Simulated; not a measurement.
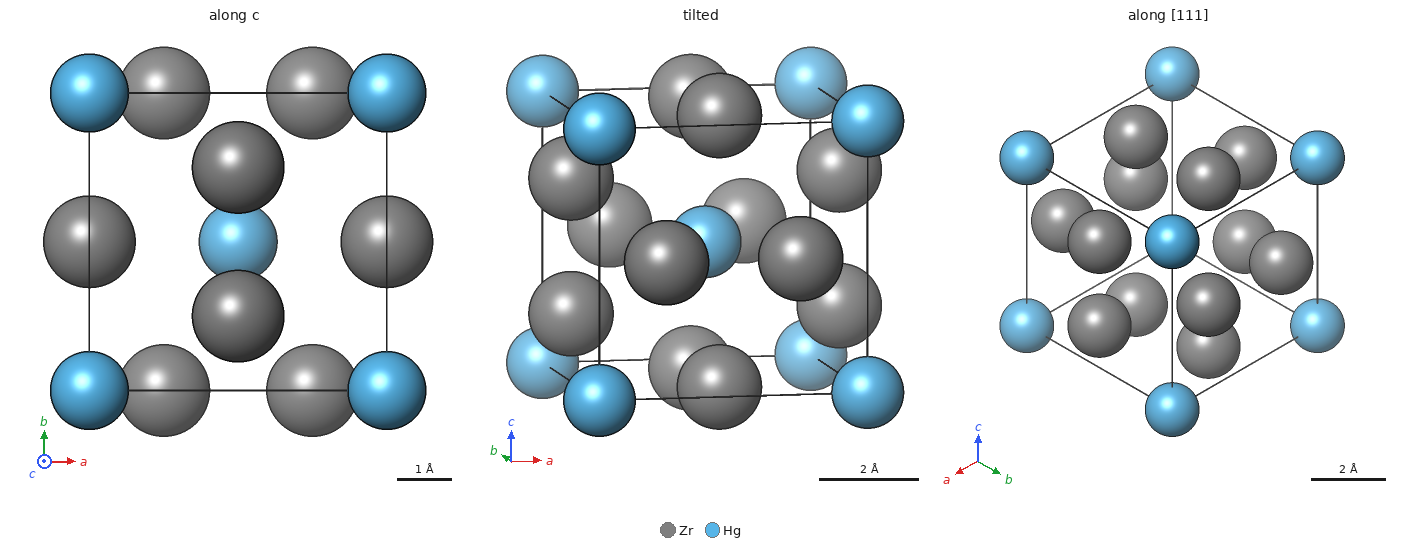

We look at a spheres-only model of the crystal along the c axis, slightly off an axis and along [111]. Lines trace the edges of the conventional unit cell.

Cell parameters: a = 5.596 Å, b = 5.596 Å, c = 5.596 Å, α = 90.00°, β = 90.00°, γ = 90.00°.

> Count the atoms and give the formula.

Zr3Hg. The cell holds 6 Zr, 2 Hg, counting shared atoms by their share.

> Name the space group.

Pm-3n (No. 223), with Zr on 6c and Hg on 2a.

> Give the prototype.

Cr₃Si (A15) type.

Its origin is a structure as deposited in the Crystallography Open Database. The picture shows the end point of a geometry optimisation with the program, DFT PBE, scalar-relativistic, plane waves, PAW.

Cost: the PBE cell relaxation behind this (8 atoms in its input) took 36 s of wall time on one thread of AMD EPYC 9R45 (Zen 5), with a peak memory of 0.66 GiB. The host was shared, so the time is rough. The program was a development build.
